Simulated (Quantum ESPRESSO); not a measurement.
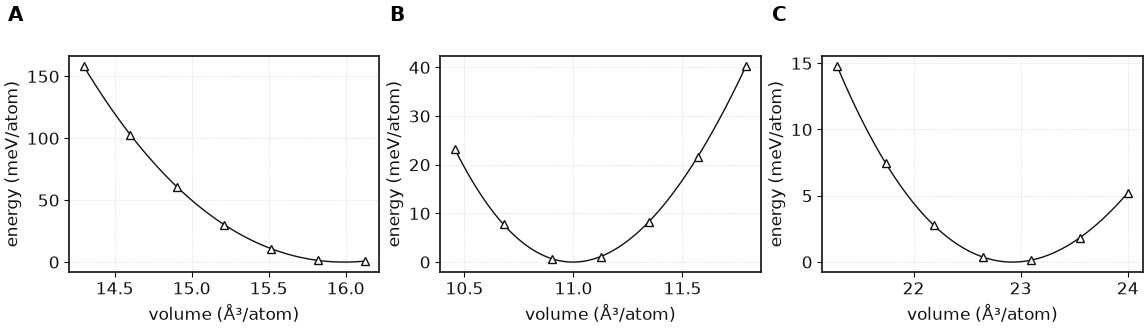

Each panel shows the energy against volume for one of these solids: Mg, I4/mmm (No. 139); NbRu, P4/mmm (No. 123); ZrTiN₂, P4/mmm (No. 123).

How it was computed, with Quantum ESPRESSO 7.5: plane-wave DFT, no spin polarisation; energies at scaled volumes of the given cell, shape and fractions fixed, counted from the fit's minimum, third-order Birch-Murnaghan fit. Level: PBE.

### Which panel belongs to which solid?

A is NbRu (energy from 1 meV/atom to 159 meV/atom, V0 15.99 Å³/atom, B0 233 GPa); B is ZrTiN₂ (energy from 0.68 meV/atom to 40.29 meV/atom, V0 11 Å³/atom, B0 255 GPa); C is Mg (energy from 0.14 meV/atom to 14.80 meV/atom, V0 22.92 Å³/atom, B0 35.8 GPa).

For Mg, limits of the calculation: the atomic fractions, and in a volume scan the shape, are frozen while scaling, which makes layered, chain and framework solids too stiff.

For NbRu, limits of the calculation: the atomic fractions, and in a volume scan the shape, are frozen while scaling, which makes layered, chain and framework solids too stiff.

For ZrTiN₂, limits of the calculation: the atomic fractions, and in a volume scan the shape, are frozen while scaling, which makes layered, chain and framework solids too stiff.

Run times: 3 timed runs behind this (PBE equation of state) needed 74 s to 7 min of wall time each, on one thread of Arm Neoverse V1 or Arm Neoverse V2. Launch command: `OMP_NUM_THREADS=1 pw.x -in pw.in > pw.out`. The hosts were shared with other jobs.
